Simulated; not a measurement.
Run report: Al$_{2}$Cu, single-point calculation

System: Al$_{2}$Cu (P1, 12 atoms in the cell).
Method: DFT PBEsol, scalar-relativistic, plane waves, PAW, no spin polarisation.

The structure derives from a Materials Project entry. It belongs to a series of runs on one base structure; here: all atoms moved at random (sigma 0.22 A a component), cell strained at random (sigma 0.05). Figures and captions count atoms from 1; the log counts them from 0 in places.

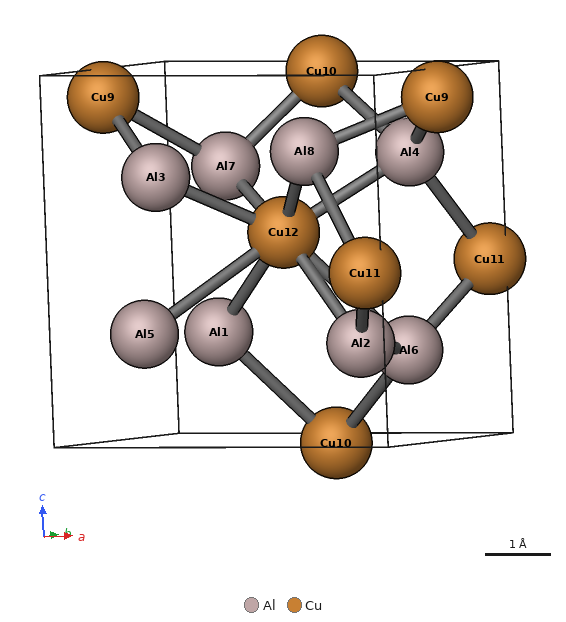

*The structure (ball-and-stick view of the cell of the calculation, seen at an oblique angle; atoms are numbered from 1 in the order of the input). An atom can appear more than once, as a periodic image.*

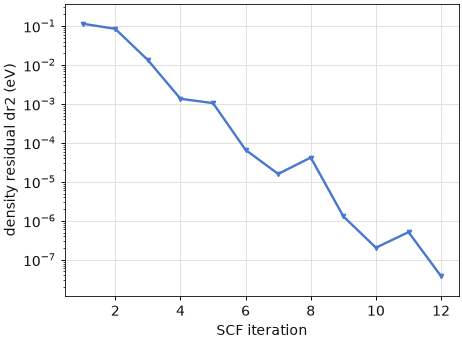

*Convergence of the self-consistent field: density residual dr2 against the SCF iteration.*

The residual falls unevenly and jumps up by a factor of two or more 2 times on the way down.

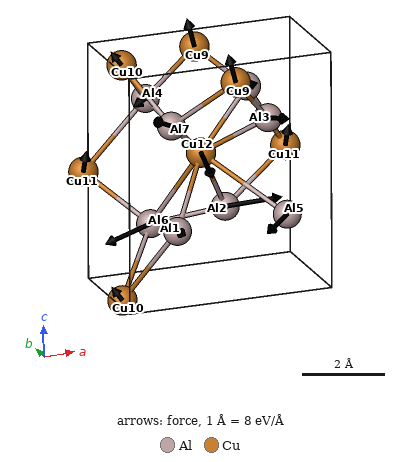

*Forces on the atoms as black arrows (ball-and-stick view of the cell of the calculation, set on other vectors, seen slightly off an axis; atoms are numbered from 1 in the order of the input).*

The largest act on Al2 (11.44 eV/Å); Al6 (10.66 eV/Å); Cu12 (7.75 eV/Å); Al7 (7.51 eV/Å), among others. The geometry is not a stationary point of this energy.

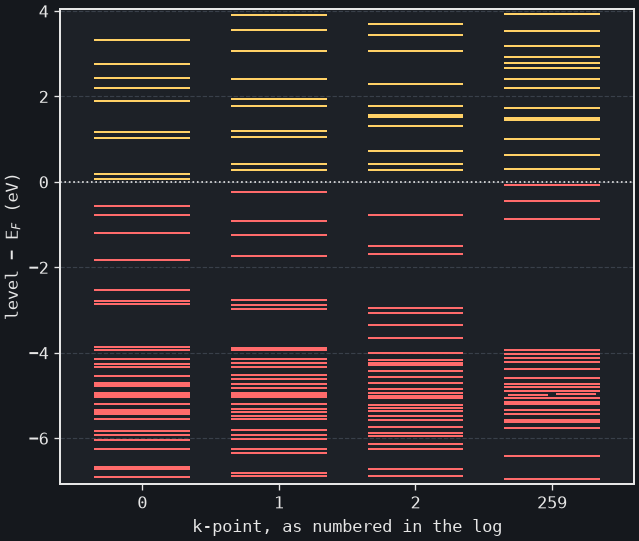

*Kohn–Sham levels near the Fermi level (dotted) at the few k-points that the log prints; levels within 0.02 eV of each other stand side by side.*

The system is metallic on the full mesh.

The input and output of the run follow.

## The input
```yaml
crystal:
  lattice:
    - [-0.0271172338, -0.0556607904, 5.5978249297]
    - [-3.3713765574, 3.7576717527, -0.0201850888]
    - [-3.9033685405, -4.2896637359, 0.0585379669]
  atoms:
    - { symbol: Al, position: [0.2382172167, 0.7140597864, 0.2834481014] }
    - { symbol: Al, position: [0.7934740364, 0.3639235046, 0.2656490362] }
    - { symbol: Al, position: [0.236127809, 0.2648616021, 0.7163475843] }
    - { symbol: Al, position: [0.8162078233, 0.752690629, 0.7648930457] }
    - { symbol: Al, position: [0.218220561, 0.1744090674, 0.2981758103] }
    - { symbol: Al, position: [0.7976038062, 0.7331590905, 0.2333001434] }
    - { symbol: Al, position: [0.2699037268, 0.7359968258, 0.7288711142] }
    - { symbol: Al, position: [0.6786420188, 0.2793310996, 0.784910745] }
    - { symbol: Cu, position: [0.0115371833, 0.4690355059, -0.0760373038] }
    - { symbol: Cu, position: [0.4938932322, -0.0646183664, -0.0239512245] }
    - { symbol: Cu, position: [-0.0628315455, 0.0361271487, 0.4668813041] }
    - { symbol: Cu, position: [0.5090041318, 0.5410241065, 0.5575116438] }
basis:
  ecutwfc: 420
kpoints:
  mp_grid: { grid: [8, 8, 8] }
hamiltonian:
  xc: pbesol
scf:
  occupations: { method: gaussian, width: 0.15 }
output:
  forces: true
  stress: true
  eigenvalues: true
```

Launched with:
```bash
dft run input.yaml --threads 2 --pin off --max-ram 5120MiB --backend cpu --events-out ev --progress --plain --runs-dir out
```

## Log
```
Engine: dft, aarch64-unknown-linux-gnu
Pseudopotentials: kind: paw
Pseudopotential: Al, paw, valence charge 3, recommended cutoff 420 eV (normal), Al.paw
Pseudopotential: Cu, paw, valence charge 19, recommended cutoff 420 eV (normal), Cu.paw
Functional definition: PBEsol
  exchange = pbesol_x
  correlation = pbesol_c
Crystal: 12 atoms, lattice volume = 163.044 Å³
Basis set: ecut = 420 eV, 3227 PW (Γ), exchange–correlation on 80×72×80 points (8 copies of the dense FFT grid, shifted against one another)
Bands: 62, of which v1, the nominal top of the filled ones, is band 50 counted from 1 (49 counted from 0)
Symmetry: 1 space group operations
Space group: P1 (ITA 1), of the structure as read, at distance tolerance 5.5e-5 Å
k-points: 260 of 512 (time reversal used)
Non-local potential: Al, projectors of the file, l = 0: 2, l = 1: 2, l = 2: 1
Non-local potential: Cu, projectors of the file, l = 0: 3, l = 1: 2, l = 2: 3, l = 3: 1
PAW form: soft (Blöchl's): semilocal exchange-correlation on the pseudo side does not see the compensation charge
PAW frozen core: Al, regenerated for the run's functional, and the local potential with it (the file was generated under x = pbe(κ = 0.804, μ = 0.2195149727645171), c = pbe(β = 0.06672455060314922))
PAW frozen core: Cu, regenerated for the run's functional, and the local potential with it (the file was generated under x = pbe(κ = 0.804, μ = 0.2195149727645171), c = pbe(β = 0.06672455060314922))
PAW one-centre angular grid: Al, 110 points (default); XC on 64 Gauss nodes
PAW one-centre angular grid: Cu, 590 points (default); XC on 64 Gauss nodes
Initial density: superposition of atomic densities (neutral atoms: chi_scale 0, normalization atom), corrected by the library's trained network
Initial wavefunctions: pseudopotential atomic-orbital guess
Functional: x = pbesol(κ = 0.804, μ = 0.12345679012345678), c = pbesol(β = 0.046)
SCF iter   1: F=—  HF=-30541.240368 eV  |F-HF|=—  |Δ(HF+E_count)|=         —  Δρ=1.03e-2  dr2=1.15e-1  ethr=1.77e-3  ⟨swp⟩=7.8  Hψ=71773  notcnv=0  defer=6
preconditioner: auto → Kerker (q_TF=auto, 2.515 Å⁻¹)  [metal: Δε(μ)=0.003 eV  Ē_g=7.863 eV  σ=0.150 eV  W_gap=0.01  n_scr=40 (ndim 8)  ℏωp=24.0 eV  f_vac=0.000  D(μ)=3.61/eV (n_scr^D=22)]
SCF iter   2: F=—  HF=-30541.234167 eV  |F-HF|=—  |Δ(HF+E_count)|=   6.20e-3  Δρ=8.50e-3  dr2=8.48e-2  ethr=1.15e-4  ⟨swp⟩=2.0  Hψ=33417  notcnv=0  defer=1162
SCF iter   3: F=—  HF=-30541.215667 eV  |F-HF|=—  |Δ(HF+E_count)|=   1.85e-2  Δρ=2.46e-3  dr2=1.34e-2  ethr=8.48e-5  ⟨swp⟩=2.0  Hψ=22861  notcnv=0  defer=1162
SCF iter   4: F=—  HF=-30541.212355 eV  |F-HF|=—  |Δ(HF+E_count)|=   3.31e-3  Δρ=1.02e-3  dr2=1.36e-3  ethr=1.34e-5  ⟨swp⟩=2.0  Hψ=23469  notcnv=0  defer=1162
SCF iter   5: F=—  HF=-30541.212335 eV  |F-HF|=—  |Δ(HF+E_count)|=   1.94e-5  Δρ=9.89e-4  dr2=1.05e-3  ethr=1.36e-6  ⟨swp⟩=2.0  Hψ=22972  notcnv=0  defer=1162
SCF iter   6: F=—  HF=-30541.212111 eV  |F-HF|=—  |Δ(HF+E_count)|=   2.25e-4  Δρ=2.27e-4  dr2=6.61e-5  ethr=1.05e-6  ⟨swp⟩=2.0  Hψ=23699  notcnv=0  defer=1162
SCF iter   7: F=—  HF=-30541.212130 eV  |F-HF|=—  |Δ(HF+E_count)|=   1.92e-5  Δρ=9.83e-5  dr2=1.60e-5  ethr=6.61e-8  ⟨swp⟩=2.6  Hψ=27095  notcnv=0  defer=1034
SCF iter   8: F=—  HF=-30541.212137 eV  |F-HF|=—  |Δ(HF+E_count)|=   7.39e-6  Δρ=1.99e-4  dr2=4.21e-5  ethr=1.60e-8  ⟨swp⟩=2.1  Hψ=27790  notcnv=0  defer=1023  recentre
SCF iter   9: F=—  HF=-30541.212128 eV  |F-HF|=—  |Δ(HF+E_count)|=   9.18e-6  Δρ=2.87e-5  dr2=1.30e-6  ethr=1.60e-8  ⟨swp⟩=2.0  Hψ=28006  notcnv=0  defer=1016
SCF iter  10: F=—  HF=-30541.212128 eV  |F-HF|=—  |Δ(HF+E_count)|=   1.77e-7  Δρ=1.16e-5  dr2=2.04e-7  ethr=1.30e-9  ⟨swp⟩=2.0  Hψ=22677  notcnv=0  defer=1006
SCF iter  11: F=—  HF=-30541.212128 eV  |F-HF|=—  |Δ(HF+E_count)|=   6.93e-8  Δρ=2.18e-5  dr2=5.12e-7  ethr=1.00e-10  ⟨swp⟩=10.1  Hψ=67630  notcnv=0  recentre
SCF iter  12: F=-30541.212128 eV  HF=-30541.212128 eV  |F-HF|=2.80e-8  |Δ(HF+E_count)|=   1.02e-7  Δρ=4.98e-6  dr2=3.77e-8  ethr=1.00e-10  ⟨swp⟩=2.0  Hψ=57955  notcnv=0
SCF 1 converged in 12 iterations: F = -30541.212128 eV  dr2 = 3.77e-8
  greatest PAW one-centre occupation: 1.000 electrons in one spin orbital (limit 2), on the Cu atom at site 9 (counted from 0), in its partial waves of l = 0
SCF converged after 12 iterations
Free energy (F): -30541.212128 eV
Harris-Foulkes:  -30541.212128 eV  (|F-HF|=2.80e-8)
Internal energy: -30541.170861 eV  (E = F + TS)
E sigma→0 (E₀):  -30541.191495 eV
Entropy (-TS):   -0.041267 eV (-3.439 meV/atom)
Fermi energy:    11.356130 eV
--- Per-component energies (eV) ---
  E_band       = -1831.997113
  E_kinetic    = 1427.020367
  E_local      = -23159.600379  (includes V_loc(G=0)·N_el)
  E_nonlocal   = 1641.807934
  E_hartree    = 10388.410638
  E_xc         = -691.968670
  E_vxc        = -721.132666  (∫ρ·V_xc dr)
  E_paw        = -10129.924520  (= ΣΔE_a)
  E_vpaw       = -1796.930957  (= ΣTr[D̂ρ^β])
  E_aug_tail   = 0.000985  (compensation charges beyond the density's cutoff)
  E_ewald      = -10017.895136
  E_core_change = 0.977921  (= ΣΔE_core)
  E_smearing   = -0.041267  (= −TS)
  E_closure    = -0.000000  (closes the sum)
  Σ components = -30541.212128   (vs F -30541.212128, Δ=0.00e0)
--- Forces (eV/Å), atoms counted from 1 ---
  atom   1  Al     2.20668187    -0.52382671     1.36282729
  atom   2  Al     7.18614989    -8.84387834    -0.99277991
  atom   3  Al     4.03974724    -2.66368667     2.19872534
  atom   4  Al    -0.90238585     2.98239777    -0.90071624
  atom   5  Al     0.55427256     5.52531450     4.13101947
  atom   6  Al    -4.83586369     9.01092309    -2.99305043
  atom   7  Al    -4.71034976     1.57385924    -5.63069502
  atom   8  Al     1.43203004    -2.00159036     0.51763995
  atom   9  Cu    -5.12776257    -3.16714969    -0.84443321
  atom  10  Cu    -3.40603319    -0.59920706     0.49789974
  atom  11  Cu    -2.66327405    -3.49565033    -1.39814152
  atom  12  Cu     6.22684371     2.20255904     4.05172119
  max |Σ_I F_I| component: 6.45e-5 eV/Å
--- Stress (GPa, compression-positive) ---
       46.004228     -16.152865       7.257304
      -16.152862      37.331023       2.088668
        7.257303       2.088667      37.936217
  P = ⅓ Tr σ = 40.4238 GPa (404.238 kbar)
--- Band table (eV; the first three rows and the last of 260) ---
  k-point 0: bands = ["-103.1586", "-103.1252", "-102.8991", "-102.2191", "-60.8797", "-60.8137", "-60.6276", "-60.6014", "-60.5285", "-60.5255", "-60.5180", "-60.4106", "-60.3042", "-59.8058", "-59.7286", "-59.6595", "-0.2374", "3.3343", "3.6275", "4.4539", "4.6355", "4.6827", "5.0919", "5.3133", "5.4378", "5.5332", "5.8049", "5.9114", "5.9590", "6.0267", "6.1650", "6.3234", "6.3643", "6.4189", "6.5723", "6.6229", "6.6490", "6.8196", "7.0278", "7.1046", "7.2154", "7.4118", "7.4946", "8.4944", "8.5593", "8.8265", "9.5253", "10.1546", "10.5711", "10.7961", "11.4149", "11.5351", "12.3746", "12.5286", "13.2449", "13.5610", "13.7784", "14.1151", "14.6703", "15.6684", "15.9425", "16.9757"]
  k-point 1: bands = ["-103.1586", "-103.1252", "-102.8991", "-102.2191", "-60.8797", "-60.8137", "-60.6276", "-60.6014", "-60.5285", "-60.5255", "-60.5180", "-60.4106", "-60.3042", "-59.8058", "-59.7286", "-59.6595", "-0.1711", "2.8423", "3.8357", "4.4641", "4.5503", "5.0188", "5.1081", "5.3305", "5.4325", "5.5521", "5.8161", "5.8734", "5.9744", "6.0384", "6.1635", "6.3229", "6.3611", "6.4137", "6.5375", "6.6302", "6.7523", "6.8448", "7.0216", "7.1054", "7.2057", "7.4108", "7.4681", "8.3820", "8.4756", "8.5862", "9.6139", "10.1168", "10.4441", "11.1142", "11.6298", "11.7864", "12.4165", "12.5525", "13.1273", "13.3066", "13.7638", "14.4193", "14.9027", "15.2556", "15.9170", "16.3098"]
  k-point 2: bands = ["-103.1586", "-103.1252", "-102.8991", "-102.2190", "-60.8797", "-60.8137", "-60.6276", "-60.6014", "-60.5285", "-60.5255", "-60.5180", "-60.4106", "-60.3042", "-59.8058", "-59.7286", "-59.6595", "0.0250", "2.1395", "4.0010", "4.4825", "4.6459", "5.1070", "5.2127", "5.4057", "5.4709", "5.6205", "5.7936", "5.8650", "5.9899", "6.0588", "6.1293", "6.2893", "6.3424", "6.4123", "6.5012", "6.6590", "6.7881", "6.9388", "7.0760", "7.1127", "7.1964", "7.3489", "7.7009", "8.0079", "8.2988", "8.4145", "9.6707", "9.8598", "10.5762", "11.6385", "11.7751", "12.0878", "12.6722", "12.8653", "12.9327", "13.1296", "13.6491", "14.4104", "14.8057", "15.0642", "15.8029", "16.9832"]
  k-point 259: bands = ["-103.1586", "-103.1252", "-102.8991", "-102.2190", "-60.8797", "-60.8137", "-60.6276", "-60.6014", "-60.5285", "-60.5254", "-60.5180", "-60.4106", "-60.3042", "-59.8058", "-59.7286", "-59.6595", "2.1689", "2.5431", "2.8321", "2.9748", "3.6671", "4.1455", "4.4000", "4.9386", "5.5960", "5.7354", "5.7620", "5.7822", "5.9133", "6.0269", "6.1472", "6.2015", "6.2998", "6.3624", "6.3805", "6.4506", "6.5491", "6.6277", "6.7562", "6.9779", "7.1511", "7.2237", "7.3272", "7.4160", "10.4973", "10.9016", "11.2842", "11.6695", "11.9920", "12.3671", "12.8080", "12.8529", "13.0914", "13.5557", "13.7734", "14.0238", "14.1432", "14.2798", "14.5398", "14.8865", "15.2887", "15.7037"]
```

## Results in brief

```csv
quantity,value
outcome,converged
space group (tolerance 0.01 Å),P1 (1)
electrons treated,100
free energy,−30541.2121 eV
Fermi energy,11.356 eV
gap on the k-point mesh,none (metallic)
pressure,40.42 GPa
largest force (length of the vector),11.439 eV/Å
hardware,"2 threads of Arm Neoverse V2, 24 GiB of memory available, shared host"
wall time,3 min (CPU time 5.9 min)
peak memory,1.8 GiB
```

## Remarks

The cell is under a pressure of 40 GPa at this level, so it is not at its volume of zero pressure.
